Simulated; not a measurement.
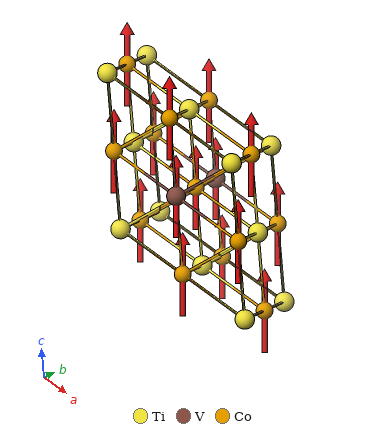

Shown here is a ball-and-stick view of the crystal, taken slightly off an axis. The lines enclose the simulation cell; boundary atoms appear with their images. Arrows are the site magnetic moments above 0.25 μB; longer means larger, and red and blue are up and down (without spin-orbit coupling the axis itself is arbitrary).

This is the state reached for Ti3VCo4. Computational set-up: DFT PBEsol, scalar-relativistic, plane waves, PAW, a cutoff energy of 420 eV, a 10×10×10 sampling of the Brillouin zone, Gaussian smearing of 0.1 eV, collinear spins.

Q: Name the magnetic order and give the moments.

A: Ferromagnetic (within this cell). Site moments: 1 V +0.9 μB and 4 Co +0.9 μB. The net spin moment of the whole cell is 4.5 μB.

The initial geometry was a structure listed in the Materials Project, with elements exchanged, so it need not be a known form of the compound. The structure drawn was relaxed with DFT PBEsol, scalar-relativistic, plane waves, PAW.

The PBEsol cell relaxation behind this (8 atoms in its input) needed 6.9 min of wall time on one thread of Intel Xeon at 2.5 GHz (Skylake/Cascade Lake), with a peak memory of 0.86 GiB. The host was shared, and the program was a development build.
